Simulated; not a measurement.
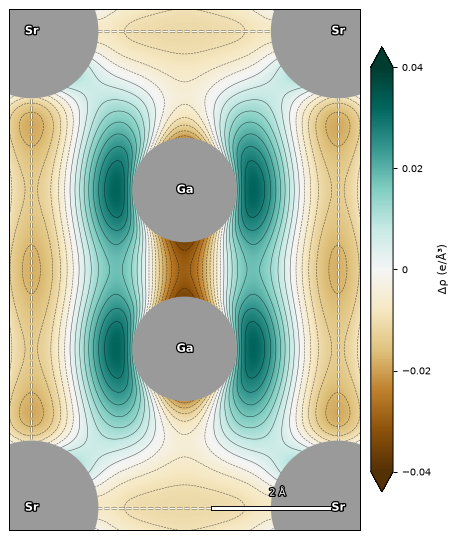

Figure. SrGa₂. Density of the crystal less the densities of its Sr sublattice and of the rest (Ga), each computed alone with the atoms in place (the rest without spin, the Sr sublattice without): a map on the (110) plane of the conventional cell, with grey discs over the atomic cores. Cores are masked to 1.0 Å (Sr) and 0.8 Å (Ga).

Space group P6/mmm; the calculation finds a residual pressure of about −3 GPa at this fixed cell. The cell comes from a database of computed structures, not from a measurement.

These are results of DFT LDA, scalar-relativistic, plane waves, PAW, not measurements.

In a PAW calculation such maps are meaningful between the atoms, not at the nuclei.

### Which way does charge flow, and where does it go?

Over the whole cell, outside the masked cores, the largest gain, 0.03 e/Å³, lies 1.1 Å from a gallium nucleus, and the largest loss, 0.03 e/Å³, lies 0.9 Å from a gallium nucleus.
- About 0.4 e is rearranged for each Sr atom.
- By Bader's partition Sr carries +1.26 e, so it gives electrons to the rest. Among metals such charges hang on how the charge between the atoms is shared out.

### How much energy binds the Sr sublattice to the rest, with both frozen?

E(crystal) − E(Sr sublattice) − E(rest) is −3.7 eV for each Sr atom (negative: bound). The references are the frozen sublattices, not the elements, so this isn't a formation energy. A moment in a sublattice run without spin would make it less negative.

Timing: 3 timed runs behind this needed 4.5 to 21 s of wall time each, on one thread of Arm Neoverse V1. Launch command: `dft run input.yaml --threads 1 --pin off --max-ram 2560MiB --backend cpu --events-out ev --progress --plain --runs-dir out`. The hosts were shared, so the times are rough. The program was a development build.
